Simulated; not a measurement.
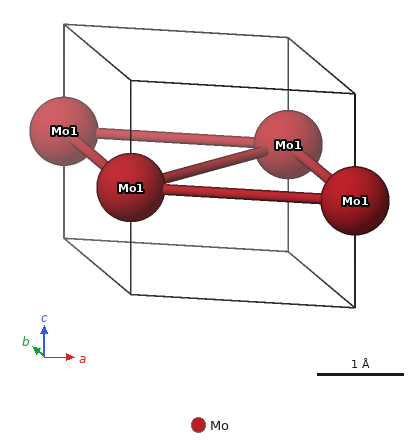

Figure 1. The structure as given in the input (ball-and-stick view of the cell of the calculation, seen slightly off an axis; atoms are numbered from 1 in the order of the input). Near neighbours in the crystal (not all of them lie inside the picture): Mo has 8 Mo at 2.59 to 2.69 Å.

# Mo: a failed or faulty run and its cure

System: Mo (P6/mmm, 1 atom in the cell).
Method of run 1: DFT, PBEsol, plane waves, PAW.

The structure derives from a Materials Project entry. Text and figures count atoms from 1; the logs count them from 0 in places.

### The input, run 1
```yaml
crystal:
  lattice:
    - [2.6944777412, 0.0, 0.0]
    - [-1.3472388706, 2.3334861739, 0.0]
    - [0.0, 0.0, 2.5935084105]
  atoms:
    - { symbol: Mo, position: [0.0, 0.0, 0.5] }
basis:
  ecutwfc: 420
  ENCUT: 400
kpoints:
  mp_grid: { grid: [18, 18, 18] }
hamiltonian:
  xc: pbesol
scf:
  occupations: { method: gaussian, width: 0.15 }
  max_iter: 75
output:
  forces: true
  eigenvalues: true
  stress: true
```

Command:
```bash
dft run input.yaml --threads 1 --pin off --max-ram 2560MiB --backend cpu --events-out ev --progress --plain --runs-dir out
```

Hardware: 1 thread of AMD EPYC (Zen 5), 64 GiB of memory available, shared host.

### Output (run 1)
```
Error: YAML parse error: error: line 10 column 3: unknown field `ENCUT`, expected one of ecutwfc, ecutrho_ratio, smooth_cutoff_half_width, xc_grid, low_memory, fft_grid_basis, precision, gaussian, splines
  --> <input>:10:3
   |
 8 | basis:
 9 |   ecutwfc: 420
10 |   ENCUT: 400
   |   ^ unknown field `ENCUT`, expected one of ecutwfc, ecutrho_ratio, smooth_cutoff_half_width, xc_grid, low_memory, fft_grid_basis, precision, gaussian, splines
11 | kpoints:
12 |   mp_grid: { grid: [18, 18, 18] }
   |
```

**Diagnose this run and give a change of the input that cures it.**

A setting was made wrong on purpose: a keyword of another program (`basis.ENCUT`). The program refused the input: “YAML parse error: error: line 10 column 3: unknown field `ENCUT`, expected one of ecutwfc, ecutrho_ratio, smooth_cutoff_half_width, xc_grid, low_memory, fft_grid_basis, precision, gaussian, splines --> <input>:10:3 | 8 | basis: 9 | ecutwfc: 420 10 | ENCUT: 400 | ^ unknown field `ENCUT`, expected one of ecutwfc, …”

A run of the same system that converges differs from this input as follows (lines with − go, lines with + come):
```diff
-  ENCUT: 400
-  max_iter: 75
```

### Output, shortened to warnings, some set-up lines, iterations and results (run 2)
```
Basis set: ecut = 420 eV, 315 PW (Γ), exchange–correlation on 40×40×36 points (8 copies of the dense FFT grid, shifted against one another)
Symmetry: 24 space group operations
k-points: 370 of 5832
Initial density: superposition of atomic densities (neutral atoms: chi_scale 0, normalization atom), corrected by the library's trained network
[...]
SCF iter   1: F=—  HF=-4896.539267 eV  |F-HF|=—  |Δ(HF+E_count)|=         —  Δρ=7.58e-3  dr2=6.16e-3  ethr=1.77e-3  ⟨swp⟩=5.0  Hψ=22858  notcnv=0
SCF iter   2: F=—  HF=-4896.537347 eV  |F-HF|=—  |Δ(HF+E_count)|=   1.92e-3  Δρ=3.86e-3  dr2=1.49e-3  ethr=4.40e-5  ⟨swp⟩=1.6  Hψ=7587  notcnv=0
SCF iter   3: F=—  HF=-4896.536862 eV  |F-HF|=—  |Δ(HF+E_count)|=   4.84e-4  Δρ=4.04e-4  dr2=1.70e-5  ethr=1.06e-5  ⟨swp⟩=2.7  Hψ=6131  notcnv=0
SCF iter   4: F=—  HF=-4896.536865 eV  |F-HF|=—  |Δ(HF+E_count)|=   2.86e-6  Δρ=9.66e-5  dr2=1.46e-6  ethr=1.21e-7  ⟨swp⟩=2.1  Hψ=6487  notcnv=0
SCF iter   5: F=-4896.536865 eV  HF=-4896.536865 eV  |F-HF|=2.07e-8  |Δ(HF+E_count)|=   2.86e-7  Δρ=2.13e-5  dr2=5.32e-8  ethr=1.04e-8  ⟨swp⟩=2.6  Hψ=6276  notcnv=0
SCF iter   6: F=-4896.536865 eV  HF=-4896.536865 eV  |F-HF|=6.28e-11  |Δ(HF+E_count)|=   1.80e-9  Δρ=2.37e-6  dr2=3.35e-10  ethr=3.80e-10  ⟨swp⟩=2.5  Hψ=14446  notcnv=0
SCF 1 converged in 6 iterations: F = -4896.536865 eV  dr2 = 3.35e-10
SCF converged after 6 iterations
Free energy (F): -4896.536865 eV
Harris-Foulkes:  -4896.536865 eV  (|F-HF|=6.28e-11)
Internal energy: -4896.528623 eV  (E = F + TS)
E sigma→0 (E₀):  -4896.532744 eV
Entropy (-TS):   -0.008242 eV (-8.242 meV/atom)
Fermi energy:    19.899894 eV
--- Per-component energies (eV) ---
  E_band       = -68.433101
  E_kinetic    = 442.446527
  E_local      = -852.368574  (includes V_loc(G=0)·N_el)
  E_nonlocal   = 146.442381
  E_hartree    = 284.660308
  E_xc         = -182.191945
  E_vxc        = -228.211089  (∫ρ·V_xc dr)
  E_paw        = -3144.464725  (= ΣΔE_a)
  E_vpaw       = -146.062594  (= ΣTr[D̂ρ^β])
  E_aug_tail   = 0.000040  (compensation charges beyond the density's cutoff)
  E_ewald      = -1591.261933
  E_core_change = 0.209299  (= ΣΔE_core)
  E_smearing   = -0.008242  (= −TS)
  E_closure    = 0.000000  (closes the sum)
  Σ components = -4896.536865   (vs F -4896.536865, Δ=0.00e0)
--- Forces (eV/Å), atoms counted from 1 ---
  atom   1  Mo     0.00000000    -0.00000000     0.00000000
  max |Σ_I F_I| component: 1.03e-29 eV/Å
--- Stress (GPa, compression-positive) ---
        5.997674       0.000000       0.000000
       -0.000000       5.997674       0.000000
        0.000000       0.000000     -11.826452
  P = ⅓ Tr σ = 0.0563 GPa (0.563 kbar)
```

### The two runs side by side

| quantity | run 1 | run 2 |
| --- | --- | --- |
| outcome | refused | converged |
| free energy per atom (eV) | – | −4896.5369 |
| gap on the mesh (eV) | – | 0.00 |
| pressure (GPa) | – | 0.06 |
| volume per atom (Å³) | – | 16.31 |
| largest force (eV/Å) | – | 0.000 |
| SCF iterations | – | 6 |
| irreducible k-points | – | 370 |
| plane waves at Γ | – | 315 |
